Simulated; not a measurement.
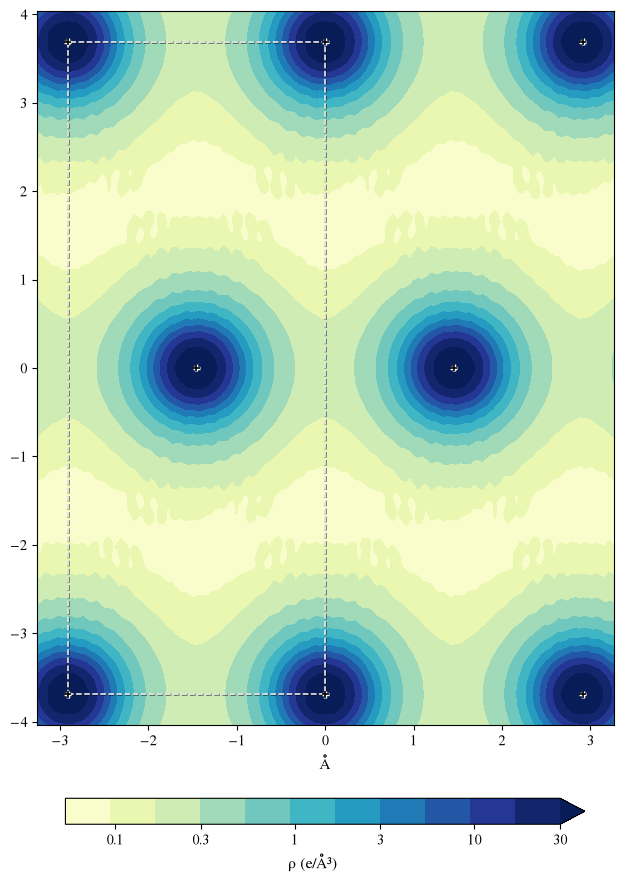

The valence pseudo-density on a plane through atoms (crosses mark nuclei in the plane).

Method: Kohn-Sham DFT of a periodic cell, HSE06, built-in PAW.

Candidates:
A. TiO, a = 3.07 Å, b = 3.07 Å, c = 3.28 Å, α = 90.00°, β = 90.00°, γ = 120.00°. Space group P-6m2; computed pressure about −43 GPa in this cell.
B. GeSe, a = 5.62 Å, b = 5.62 Å, c = 5.62 Å, α = 90.00°, β = 90.00°, γ = 90.00°. Space group Fm-3m; a cell that goes back to a database of computed crystals (as listed there, or changed since), not necessarily the ambient phase.
C. Ge, a = 5.06 Å, b = 5.37 Å, c = 2.91 Å, α = 90.00°, β = 90.00°, γ = 90.00°. Space group Imma; a cell that goes back to a database of computed crystals (as listed there, or changed since), not necessarily the ambient phase; computed pressure about −3 GPa in this cell.

Which candidate gave the map?

Candidate C: Ge on the (110) plane of the conventional cell, which holds Ge. Ge–Ge (2.91 Å): the density is about 0.22 e/Å³ at the midpoint.

Timing: 3 timed runs behind this (HSE06 single point; inputs of 2 atoms) took 17 to 24 s of wall time each, on one NVIDIA H100 GPU, with 2 threads of AMD EPYC 7R13 (Zen 3). The hosts were shared with other jobs. The program was a development build.
